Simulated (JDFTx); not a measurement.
# Single-point calculation of MnS

MnS (2 atoms in the cell), computed with Kohn-Sham DFT of a periodic cell, PBEsol, PseudoDojo-SR-PBEsol-0.4.1-standard, spin-polarised (JDFTx 1.7.0 (patched build)).

The structure derives from an entry of the Crystallography Open Database.

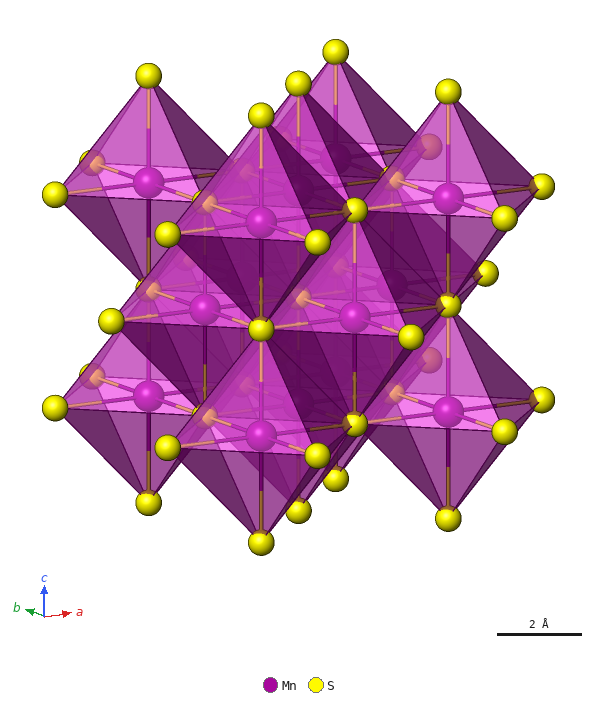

**Figure 1.** The structure (polyhedral view of the cell 4 times as large as that of the calculation, set on its symmetry axes, seen at an oblique angle; polyhedra are completed across the faces of the cell). An atom can appear more than once, as a periodic image.

**Results in brief**

- outcome: converged
- space group (tolerance 0.01 Å): Fm-3m (225)
- electrons treated: 21
- free energy: −3105.8560 eV
- Fermi energy: 10.222 eV
- gap on the k-point mesh: none (metallic)
- net moment of the cell: 4.72 μB
- integrated absolute moment: 4.72 μB
- pressure: −6.74 GPa
- largest force (length of the vector): under 0.001 eV/Å
- hardware: 1 thread of Intel Xeon @ 2.50GHz (Skylake/Cascade Lake), 32 GiB of memory available, shared host
- wall time: 6.3 min
- peak memory: 0.29 GiB

**Notes**

The cell is under a tension of 6.7 GPa at this level, so it is not at its volume of zero pressure.

**Input**
```
lattice \
    0.0000000000     4.9217916916     4.9217916916 \
    4.9217916916     0.0000000000     4.9217916916 \
    4.9217916916     4.9217916916     0.0000000000
coords-type Lattice
ion Mn     0.0000000000     0.0000000000     0.0000000000 1
ion S      0.5000000000     0.5000000000     0.5000000000 1

ion-species pseudo/Mn.upf
ion-species pseudo/S.upf
elec-cutoff 48 384
elec-ex-corr gga-PBEsol
kpoint-folding 9 9 9
elec-smearing Fermi 0.0018374661
elec-n-bands 19
spintype z-spin
initial-magnetic-moments Mn 4
elec-initial-magnetization 4 no
electronic-SCF nIterations 100 energyDiffThreshold 1e-09
electronic-minimize nIterations 30 energyDiffThreshold 1e-7
converge-empty-states yes
forces-output-coords Cartesian

dump-name run.$VAR
dump End Ecomponents EigStats BandEigs Kpoints Forces Stress
```

Launch command:
```bash
jdftx -c 1 -i MnS.in -o MnS.out
```

**The program's output**
```
*************** JDFTx 1.7.0 (patched build) ***************

Input parsed successfully to the following command list (including defaults):
[... the input with its defaults ...]

---------- Setting up symmetries ----------

Found 48 point-group symmetries of the bravais lattice
Found 48 space-group symmetries with basis
Applied RMS atom displacement 0 bohrs to make symmetries exact.

---------- Initializing the Grid ----------
R =
[            0      4.92179      4.92179  ]
[      4.92179            0      4.92179  ]
[      4.92179      4.92179            0  ]
unit cell volume = 238.451
G =
[  -0.638303   0.638303   0.638303  ]
[   0.638303  -0.638303   0.638303  ]
[   0.638303   0.638303  -0.638303  ]
Minimum fftbox size, Smin = [  64  64  64  ]
Chosen fftbox size, S = [  64  64  64  ]

---------- Initializing tighter grid for wavefunction operations ----------
R =
[            0      4.92179      4.92179  ]
[      4.92179            0      4.92179  ]
[      4.92179      4.92179            0  ]
unit cell volume = 238.451
G =
[  -0.638303   0.638303   0.638303  ]
[   0.638303  -0.638303   0.638303  ]
[   0.638303   0.638303  -0.638303  ]
Minimum fftbox size, Smin = [  44  44  44  ]
Chosen fftbox size, S = [  48  48  48  ]

---------- Exchange Correlation functional ----------
Initalized PBEsol GGA exchange.
Initalized PBEsol GGA correlation.

---------- Setting up pseudopotentials ----------
Width of ionic core gaussian charges (only for fluid interactions / plotting) set to 0

Reading pseudopotential file 'pseudo/Mn.upf':
  'Mn' pseudopotential, 'PBESOL' functional
  Generated using ONCVPSP code by D. R. Hamann
  15 valence electrons, 4 orbitals, 6 projectors, 1001 radial grid points, with lMax = 2
    3S    l: 0   occupation:  2.0   eigenvalue: -3.147368
    3P    l: 1   occupation:  6.0   eigenvalue: -2.002196
    3D    l: 2   occupation:  5.0   eigenvalue: -0.249683
    4S    l: 0   occupation:  2.0   eigenvalue: -0.188339
  Core radius for overlap checks: 1.55 bohrs.

Reading pseudopotential file 'pseudo/S.upf':
  'S' pseudopotential, 'PBESOL' functional
  Generated using ONCVPSP code by D. R. Hamann
  6 valence electrons, 2 orbitals, 6 projectors, 1001 radial grid points, with lMax = 2
    3S    l: 0   occupation:  2.0   eigenvalue: -0.631879
    3P    l: 1   occupation:  4.0   eigenvalue: -0.256451
  Core radius for overlap checks: 1.58 bohrs.

Initialized 2 species with 2 total atoms.

Folded 1 k-points by 9x9x9 to 729 k-points.

---------- Setting up k-points, bands, fillings ----------
Reduced to 35 k-points under symmetry.
Computing the number of bands and number of electrons
Calculating initial fillings.
nElectrons:  21.000000   nBands: 19   nStates: 70

----- Setting up reduced wavefunction bases (one per k-point) -----
average nbasis = 3788.037 , ideal nbasis = 3787.525

---------- Setting up ewald sum ----------
Optimum gaussian width for ewald sums = 2.235393 bohr.
Real space sum over 1331 unit cells with max indices [  5  5  5  ]
Reciprocal space sum over 2197 terms with max indices [  6  6  6  ]

---------- Allocating electronic variables ----------
Initializing wave functions:  linear combination of atomic orbitals
Note: number of bands (19) exceeds available atomic orbitals (14)
Mn (M=4) pseudo-atom majority spin occupations:   s ( 1 0.5 )  p ( 3 )  d ( 5 )
Mn (M=4) pseudo-atom minority spin occupations:   s ( 1 0 )  p ( 3 )  d ( 1.5 )
S pseudo-atom occupations:   s ( 2 )  p ( 4 )
	FillingsUpdate:  mu: +1.222218581  nElectrons: 21.000000  magneticMoment: [ Abs: 0.16205  Tot: +0.16048 ]
LCAOMinimize: Iter:   0  F: -105.7370279986990198  |grad|_K:  1.853e-02  alpha:  1.000e+00
	FillingsUpdate:  mu: +1.120086430  nElectrons: 21.000000  magneticMoment: [ Abs: 0.41554  Tot: +0.41554 ]
LCAOMinimize: Iter:   1  F: -107.0149105697814633  |grad|_K:  1.718e-02  alpha:  1.383e-01  linmin: -7.167e-02  cgtest:  8.723e-01
LCAOMinimize: 	Wrong curvature in test step, increasing alphaT to 4.148661e-01.
[... 26 lines of inner loops ...]
LCAOMinimize: Iter:  11  F: -114.0906944487061168  |grad|_K:  2.168e-07  alpha:  7.254e-01  linmin:  1.977e-04  cgtest: -3.519e-02
	FillingsUpdate:  mu: +0.398683284  nElectrons: 21.000000  magneticMoment: [ Abs: 4.77078  Tot: +4.77078 ]
LCAOMinimize: Iter:  12  F: -114.0906944489890407  |grad|_K:  1.136e-07  alpha:  4.757e-01  linmin:  3.899e-04  cgtest: -1.003e-03
LCAOMinimize: Converged (|Delta F|<1.000000e-06 for 2 iters).

-------- Electronic minimization -----------
Will mix electronic density at each iteration.
	FillingsUpdate:  mu: +0.398683284  nElectrons: 21.000000  magneticMoment: [ Abs: 4.77078  Tot: +4.77078 ]
	FillingsUpdate:  mu: +0.389365246  nElectrons: 21.000000  magneticMoment: [ Abs: 4.77078  Tot: +4.77078 ]
SCF: Cycle:  0   F: -114.132863468657163   dF: -4.217e-02   |Residual|: 9.030e-02   |deigs|: 1.469e-01
	FillingsUpdate:  mu: +0.378038614  nElectrons: 21.000000  magneticMoment: [ Abs: 4.66496  Tot: +4.66449 ]
SCF: Cycle:  1   F: -114.137470288074510   dF: -4.607e-03   |Residual|: 3.111e-02   |deigs|: 1.578e-02
	FillingsUpdate:  mu: +0.375841888  nElectrons: 21.000000  magneticMoment: [ Abs: 4.67953  Tot: +4.67936 ]
SCF: Cycle:  2   F: -114.138065080518231   dF: -5.948e-04   |Residual|: 9.653e-03   |deigs|: 2.972e-03
	FillingsUpdate:  mu: +0.375545508  nElectrons: 21.000000  magneticMoment: [ Abs: 4.71141  Tot: +4.71136 ]
SCF: Cycle:  3   F: -114.138101997738772   dF: -3.692e-05   |Residual|: 4.052e-03   |deigs|: 1.021e-03
	FillingsUpdate:  mu: +0.375515431  nElectrons: 21.000000  magneticMoment: [ Abs: 4.72218  Tot: +4.72205 ]
SCF: Cycle:  4   F: -114.138103719565109   dF: -1.722e-06   |Residual|: 1.692e-03   |deigs|: 3.270e-04
	FillingsUpdate:  mu: +0.375600770  nElectrons: 21.000000  magneticMoment: [ Abs: 4.72117  Tot: +4.72109 ]
SCF: Cycle:  5   F: -114.138104286026817   dF: -5.665e-07   |Residual|: 5.747e-04   |deigs|: 2.817e-04
	FillingsUpdate:  mu: +0.375635386  nElectrons: 21.000000  magneticMoment: [ Abs: 4.72003  Tot: +4.71993 ]
SCF: Cycle:  6   F: -114.138104415653544   dF: -1.296e-07   |Residual|: 1.603e-04   |deigs|: 1.862e-04
	FillingsUpdate:  mu: +0.375639068  nElectrons: 21.000000  magneticMoment: [ Abs: 4.72015  Tot: +4.72005 ]
SCF: Cycle:  7   F: -114.138104457004914   dF: -4.135e-08   |Residual|: 7.865e-05   |deigs|: 1.056e-03
	FillingsUpdate:  mu: +0.375653904  nElectrons: 21.000000  magneticMoment: [ Abs: 4.72012  Tot: +4.72002 ]
SCF: Cycle:  8   F: -114.138104469401412   dF: -1.240e-08   |Residual|: 2.071e-05   |deigs|: 5.114e-04
	FillingsUpdate:  mu: +0.375654821  nElectrons: 21.000000  magneticMoment: [ Abs: 4.72011  Tot: +4.72001 ]
SCF: Cycle:  9   F: -114.138104473512172   dF: -4.111e-09   |Residual|: 1.214e-05   |deigs|: 2.047e-04
	FillingsUpdate:  mu: +0.375655986  nElectrons: 21.000000  magneticMoment: [ Abs: 4.72011  Tot: +4.72001 ]
SCF: Cycle: 10   F: -114.138104474764049   dF: -1.252e-09   |Residual|: 6.611e-06   |deigs|: 2.451e-04
	FillingsUpdate:  mu: +0.375656861  nElectrons: 21.000000  magneticMoment: [ Abs: 4.72011  Tot: +4.72001 ]
SCF: Cycle: 11   F: -114.138104475192989   dF: -4.289e-10   |Residual|: 1.573e-06   |deigs|: 1.139e-04
	FillingsUpdate:  mu: +0.375656862  nElectrons: 21.000000  magneticMoment: [ Abs: 4.72011  Tot: +4.72001 ]
SCF: Cycle: 12   F: -114.138104475311977   dF: -1.190e-10   |Residual|: 1.691e-06   |deigs|: 1.034e-04
SCF: Converged (|Delta E|<1.000000e-09 for 2 iters).

Setting wave functions to eigenvectors of Hamiltonian
Converging empty states (this may take a while): |deigs|: 1.130e-03

# Stress tensor in Cartesian coordinates [Eh/a0^3]:
[  0.000229018            0            0  ]
[            0  0.000229018            0  ]
[            0            0  0.000229018  ]

# Ionic positions in lattice coordinates:
ion Mn   0.000000000000000   0.000000000000000   0.000000000000000 1
ion S   0.500000000000000   0.500000000000000   0.500000000000000 1

# Forces in Cartesian coordinates:
force Mn  -0.000000000000000  -0.000000000000000   0.000000000000000 1
force S  -0.000000000000000   0.000000000000000  -0.000000000000000 1

# Energy components:
   Eewald =      -70.7466410551937770
       EH =       35.9752913328811559
     Eloc =     -110.0769285240823052
      Enl =       -6.1122995538349230
      Exc =      -21.3531042116410781
 Exc_core =        5.6964735086264797
       KE =       52.4793373244231987
-------------------------------------
     Etot =     -114.1378711788212570
       TS =        0.0002332964907247
-------------------------------------
        F =     -114.1381044753119767

IonicMinimize: Iter:   0  F: -114.138104475311977  |grad|_K:       -nan
IonicMinimize: None of the convergence criteria satisfied after 0 iterations.

#--- Lowdin population analysis ---
# oxidation-state Mn +1.004
# magnetic-moments Mn +4.473
# oxidation-state S -0.847
# magnetic-moments S +0.210

Dumping 'run.eigStats' ...
	eMin: -2.618457 at state 0 ( [ +0.000000 +0.000000 +0.000000 ] spin 1 )
	HOMO: +0.375111 at state 11 ( [ +0.000000 +0.111111 -0.222222 ] spin 1 )
	mu  : +0.375657
	LUMO: +0.375686 at state 17 ( [ +0.000000 +0.222222 -0.333333 ] spin 1 )
	eMax: +0.906971 at state 58 ( [ +0.000000 +0.444444 +0.444444 ] spin -1 )
	HOMO-LUMO gap: +0.000575
	Optical gap  : +0.021023 at state 9 ( [ +0.000000 +0.111111 -0.444444 ] spin 1 )
Done!
```
